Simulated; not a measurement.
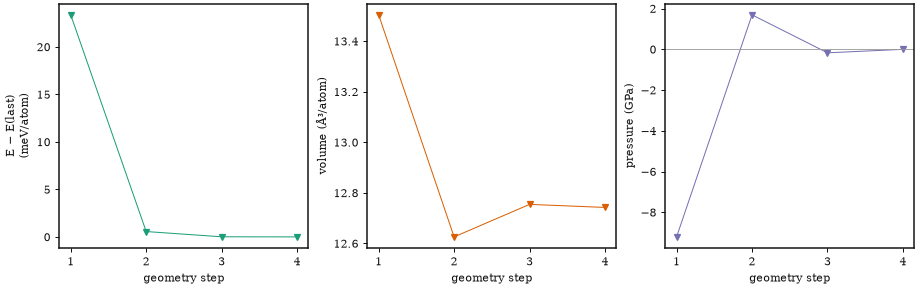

History of a geometry optimisation. BaTiO₃ (Pm-3m, 5 atoms in the cell); DFT, PAW plane waves, r2SCAN; cutoff 500 eV, 5×5×5 k-mesh, Fermi–Dirac smearing of 0.1 eV. Atoms and cell relax. A closing SCF on a freshly chosen basis isn't drawn.

The optimisation met its thresholds at geometry 4, counting the start as the first. The energy fell by about 23 meV/atom from the first step to the last. All forces vanish by symmetry, so only the cell moves. The volume shrinks from 13.50 to 12.74 Å³ per atom (−5.6 %), overshooting to 12.63 at step 2, as the pressure goes from −9.2 GPa to about 0 GPa.

The run behind this (5 atoms in its input) took 8.9 s of wall time on one thread of Intel Xeon 6975P-C (Granite Rapids), with a peak memory of 0.49 GiB. The host was shared, so the time is rough. The program was a development build.
